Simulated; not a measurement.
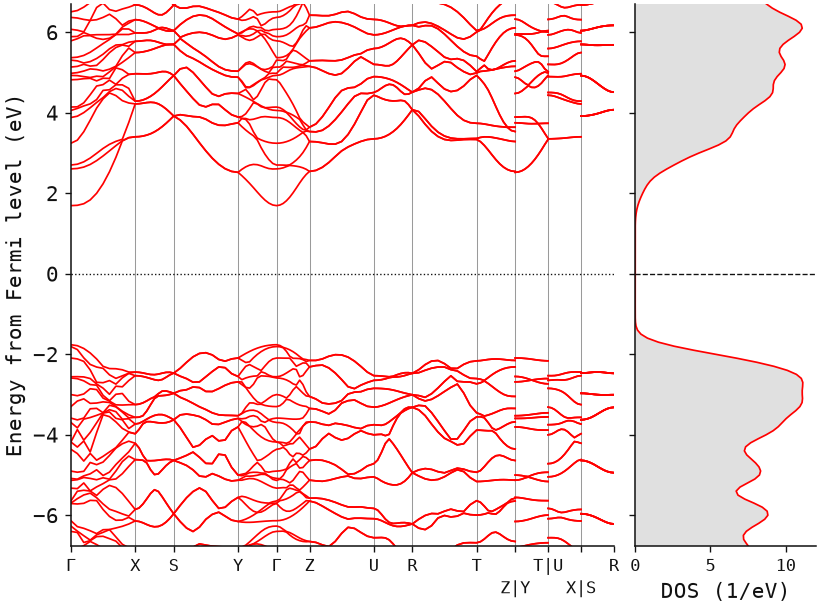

Band structure and density of states. Energies are counted from the Fermi level. The DOS curve is built from the levels of the k mesh with Gaussians 0.55 eV wide, which also blur the band edges; ripples of that width can come from the mesh.

Which of these calculations gave it?
A. HfO₂, space group Pnma (No. 62), 12 atoms in the cell (a = 5.56 Å, b = 3.33 Å, c = 6.50 Å, α = 90.00°, β = 90.00°, γ = 90.00°); PBE
B. ZrTiO₄, space group P-4m2, 6 atoms in the cell, relaxed with r2SCAN (a = 3.490 Å, c = 5.208 Å (tetragonal axes)); PBE
C. FeAgO₂, space group R-3m, 4 atoms in the primitive cell (a = 3.039 Å, c = 18.590 Å (hexagonal axes)); LDA
D. Ge, space group I4_1/amd, 2 atoms in the primitive cell (a = 5.149 Å, c = 2.795 Å (tetragonal axes)); PBEsol

A. The bands leave a gap. The gap along this path is 3.46 eV and direct: both edges lie at Γ. The top valence level at Γ is a single band, not degenerate (spin aside). The next level lies only 0.05 eV lower. The top valence band spans 0.8 eV and the lowest conduction band 2.4 eV. A primitive orthorhombic lattice: the path Γ–X–S–Y–Γ–Z–U–R–T–Z|Y–T|U–X|S–R runs through the special points of its Brillouin zone.

Level of theory: PBE, built-in PAW, no spin polarisation, no spin-orbit coupling, 5×8×4 k mesh, 420 eV cutoff.

Spin-orbit coupling is left out, which matters for Hf. LDA, GGA and most meta-GGA functionals understate gaps. The cell is at 3 GPa in this functional. The usual form of HfO2 is monoclinic. In reduced coordinates of the cell that was run, X is (0, −0.5, 0), S is (−0.5, −0.5, 0), Y is (−0.5, 0, 0), Z is (0, 0, −0.5), U is (0, −0.5, −0.5), R is (−0.5, −0.5, −0.5) and T is (−0.5, 0, −0.5).

Time and hardware: 4 timed runs behind this (inputs of 2 to 12 atoms) needed 3.7 to 34 s of wall time each, on 2 to 4 threads of various AMD EPYC and Arm Neoverse processors. Among them: PBE band structure (2 runs, 6 to 12 atoms), 4.6 to 34 s each on 4 threads; LDA band structure (4 atoms), 19 s on 2 threads. Launch command of the longest: `dft run input.yaml --threads 4 --pin off --max-ram 11264MiB --backend cpu --events-out ev --progress --plain --runs-dir out`. Each time covers all that its run computed. The hosts were shared, and the program was a development build.
